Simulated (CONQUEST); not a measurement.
## Single-point calculation at one volume of an equation of state, with input and output: W

- system: W (Im-3m, 2 atoms in the cell)
- method: Kohn-Sham DFT of a periodic cell, PBEsol, PseudoDojo NC PBEsol, no spin polarisation (CONQUEST 1.3)

The structure derives from an entry of the Crystallography Open Database. It belongs to a series of runs on one base structure; here: volume scaled by 1.06.

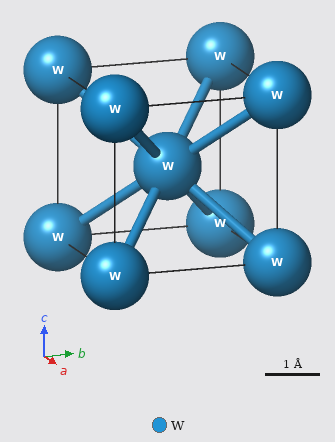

*The input geometry (ball-and-stick view of the cell of the calculation, seen slightly off an axis). An atom can appear more than once, as a periodic image.*

Near neighbours in the periodic cell (some may lie outside the picture): W has 8 W at 2.79 Å.

### Results in brief

| quantity | value |
| --- | --- |
| outcome | converged |
| space group (tolerance 0.01 Å) | Im-3m (229) |
| electrons treated | 28 |
| free energy | −4126.2612 eV |
| gap on the k-point mesh | none (metallic) |
| pressure | −15.99 GPa |
| largest force (length of the vector) | under 0.001 eV/Å |
| hardware | 1 thread of AMD EPYC (Zen 3), 32 GiB of memory available, shared host |
| wall time | 1.7 min |
| peak memory | 0.53 GiB |

### Remarks

Spin–orbit coupling is left out, which matters for W. The cell is under a tension of 16.0 GPa at this level, so it is not at its equilibrium volume.

### Input file
```
IO.Title W
IO.Coordinates coords.dat
IO.FractionalAtomicCoords T
IO.Iprint 2
IO.Iprint_init 1
General.NumberOfSpecies 1
General.PseudopotentialType hamann
AtomMove.TypeOfRun static
AtomMove.FullStress T
Grid.PointsAlongX 32
Grid.PointsAlongY 32
Grid.PointsAlongZ 32
DM.SolutionMethod diagon
Diag.MPMesh T
Diag.GammaCentred T
Diag.MPMeshX 8
Diag.MPMeshY 8
Diag.MPMeshZ 8
Diag.kT 0.00183747
minE.SCTolerance 1e-6
SC.MaxIters 100
IO.AtomChargeOutput T
%block ChemicalSpeciesLabel
1 183.850 W
%endblock
```

Command:
```bash
OMP_NUM_THREADS=1 Conquest
```

### Output
```
Simulation cell dimensions:     6.0977 a0 x     6.0977 a0 x     6.0977 a0

      Atomic coordinates (a0)
         Atom         X         Y         Z  Species
            1    0.0000    0.0000    0.0000        1
            2    3.0488    3.0488    3.0488        1

         Monkhorst-Pack mesh:   8 x   8 x   8 gamma-centred
        This calculation includes non-local pseudopotentials,
         with a maximum core radius of      7.87260436

    Job title: W
    Job to be run: static calculation

    Ground state search:
      Support functions represented with PAO basis
      1:1 PAO to SF mapping
      Non-spin-polarised electrons
      Solving for the K matrix using diagonalisation
      Using Fermi-Dirac smearing

    Integration grid size:     32 x   32 x   32

    Integration grid spacing:  0.191 a0 x 0.191 a0 x 0.191 a0

    Number of species:  1
    --------------------------------------------------------
    |   #  mass (au)  Charge (e)  SF Rad (a0)  NSF  Label  |
    --------------------------------------------------------
    |   1    183.850      14.000        8.194   19  W      |
    --------------------------------------------------------
          SCF tolerance:                 0.00000100
          SCF iterations:               100

    LibXC version:  6. 2. 2
    Using the GGA functional Perdew, Burke & Ernzerhof SOL
    Using the GGA functional Perdew, Burke & Ernzerhof SOL

           radial cut-off to be used is taken to be max PAO cut-off radius for this species:    7.872604

           greatest ang. mom. for making density from PAOs:  2
    Minimum blocs/proc is      512. Maximum blocs/proc is      512
    set_atom_dens: In set_atomic_density, electrons :      28.000000000000
 matrix_size & matrix_size_padH =           38          38

    Screened ion int: energy:    -106.314530771252 Ha

    new_SC_potl: Starting.  Tolerance:  0.10000E-05

    PulayMixSC: Starting Pulay mixing, A_up =  0.500 A_dn =  0.500
    PulayMixSC: Spin non-polarised calculation.
          Harris-Foulkes Energy            :      -151.655199644516756 Ha
          GroundState Energy (E-(1/2)TS)   :      -151.655389273215036 Ha
          Free Energy (E-TS)               :      -151.655578901913344 Ha
          DFT Total Energy                 :      -151.625987186281719 Ha
          Total number of electrons        :        27.999999999999350
    PulayMixSC: Pulay iteration     1 residual:              0.36079E-02
          Harris-Foulkes Energy            :      -151.637780134941664 Ha
          GroundState Energy (E-(1/2)TS)   :      -151.637965467266554 Ha
          Free Energy (E-TS)               :      -151.638150799591415 Ha
          DFT Total Energy                 :      -151.636517869039182 Ha
          Total number of electrons        :        28.000015682224614
    PulayMixSC: Pulay iteration     2 residual:              0.12888E-02
          Harris-Foulkes Energy            :      -151.636932013236276 Ha
          GroundState Energy (E-(1/2)TS)   :      -151.637130377737037 Ha
          Free Energy (E-TS)               :      -151.637328742237827 Ha
          DFT Total Energy                 :      -151.636896479745133 Ha
          Total number of electrons        :        28.000028702837042
    PulayMixSC: Pulay iteration     3 residual:              0.35991E-03
          Harris-Foulkes Energy            :      -151.636907954304121 Ha
          GroundState Energy (E-(1/2)TS)   :      -151.637105019678017 Ha
          Free Energy (E-TS)               :      -151.637302085051886 Ha
          DFT Total Energy                 :      -151.636907763094115 Ha
          Total number of electrons        :        28.000030720691718
    PulayMixSC: Pulay iteration     4 residual:              0.10828E-04
          Harris-Foulkes Energy            :      -151.636907427316771 Ha
          GroundState Energy (E-(1/2)TS)   :      -151.637104714721914 Ha
          Free Energy (E-TS)               :      -151.637302002127058 Ha
          DFT Total Energy                 :      -151.636907393104650 Ha
          Total number of electrons        :        28.000030596237831
    PulayMixSC: Pulay iteration     5 residual:              0.40540E-05
          Harris-Foulkes Energy            :      -151.636907746082613 Ha
          GroundState Energy (E-(1/2)TS)   :      -151.637104933772065 Ha
          Free Energy (E-TS)               :      -151.637302121461516 Ha
          DFT Total Energy                 :      -151.636907745623120 Ha
          Total number of electrons        :        28.000030515947927
    PulayMixSC: Pulay iteration     6 residual:              0.44735E-06
    PulayMixSC: Reached SCF tolerance of  0.44735E-06 after      6 iterations
      | Number of electrons      =        28.000031
      |* band energy as 2Tr[K.H] =       -36.148217509958776 Ha
      |  screened ion-ion energy =      -106.314530771251953 Ha
      |  Ha correction           =         0.979844970645533 Ha
      |  XC correction           =       -10.154011591107279 Ha
      | GS Energy as E-(1/2)TS   =      -151.637104933772065 Ha
      | Free Energy as E-TS      =      -151.637302121461516 Ha
      |* Harris-Foulkes energy   =      -151.636907746082613 Ha
      |* DFT total energy        =      -151.636907745623120 Ha
      |  estimated accuracy      =        -0.000000000459494 Ha

    force: Forces on atoms (Ha/a0)
    force:  Atom   X              Y              Z
    force:     1   0.0000000000   0.0000000000  -0.0000000000
    force:     2   0.0000000000  -0.0000000000  -0.0000000000

    force: Maximum force :        0.00000000(Ha/a0) on atom         2 in z direction
    force: Force Residual:        0.00000000 Ha/a0
    force: Total stress:         15.98980601     0.00000000     0.00000000 GPa
                             0.00000000    15.98980601    -0.00000000
                             0.00000000    -0.00000000    15.98980601
    force: Average pressure:    -15.98980601 GPa

    force: Finished force
    get_E_and_F: Change in energy during last step of electronic optimisation: -0.31877E-06

    BIBLIOGRAPHY: Please consider citing the following references in the conquest.bib file

    CONQUEST:         Bowler2002pt, Miyazaki2004, Nakata2020
    Basis:            Bowler2019
    DM:               Bowler:2006xr
    Pseudopotentials: Hamann2013, Bowler2019
    XC references from LibXC:
```

### File coords.dat
```
    6.0976898410     0.0000000000     0.0000000000
    0.0000000000     6.0976898410     0.0000000000
    0.0000000000     0.0000000000     6.0976898410
2
  0.0000000000   0.0000000000   0.0000000000 1 T T T
  0.5000000000   0.5000000000   0.5000000000 1 T T T
```
